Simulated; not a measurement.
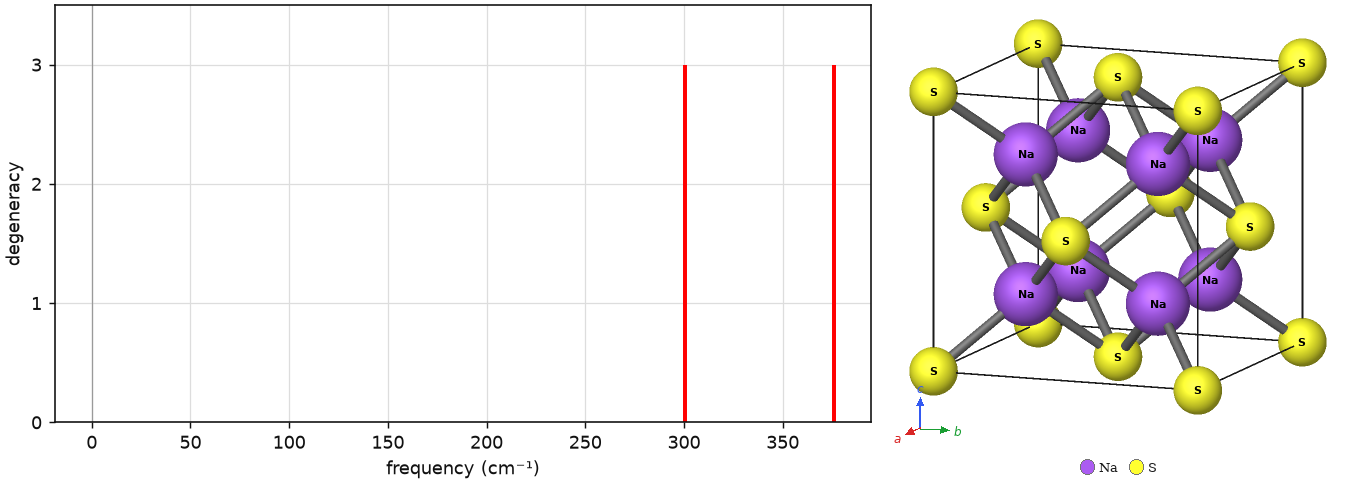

Plotted: zone-centre optical phonon frequencies (the three acoustic modes are left out) for Na₂S, space group Fm-3m (No. 225). The conventional cell is drawn beside the plot.

Starting cell:
```cif
data_structure
_symmetry_space_group_name_H-M 'P 1'
_symmetry_Int_Tables_number 1
_cell_length_a 4.0827
_cell_length_b 4.0827
_cell_length_c 4.0827
_cell_angle_alpha 60.000
_cell_angle_beta 60.000
_cell_angle_gamma 60.000
_cell_volume 48.12
loop_
_atom_site_label
_atom_site_type_symbol
_atom_site_fract_x
_atom_site_fract_y
_atom_site_fract_z
_atom_site_occupancy
Na1 Na 0.25000 0.25000 0.25000 1
Na2 Na 0.75000 0.75000 0.75000 1
S1 S 0.00000 0.00000 0.00000 1
```

Computed with an electronic-structure code: harmonic phonon frequencies at the zone centre with atoms at rest in the given cell, without the long-range term of polar modes, the three translations left out, imaginary frequencies are negative; plane waves with PAW datasets, Γ-centred k mesh. Level: PBE, no spin polarisation.

wave cutoff 420 eV; k mesh 8×8×8; occupations fixed; pressure 25 GPa; phonon method linear response.

Question: Are there unstable modes?

Answer: No frequency is imaginary, so the structure is stable to these displacements (zone-boundary modes weren't tested here).

Question: What is the highest frequency?

Answer: The highest mode lies at 376.1 cm⁻¹ (without the field of polar modes).

Question: List the optical modes with their degeneracies.

Answer: 300.3 (×3), 376.1 (×3) cm⁻¹.

Time and hardware: the PBE phonon run behind this took 63 s on one thread of Arm Neoverse V2, with a peak memory of 0.55 GiB. The command was `dft run input.yaml --threads 1 --pin off --max-ram 1228MiB --backend cpu --events-out ev --progress --plain --runs-dir out`. The host was shared with other jobs. The program was a development build.
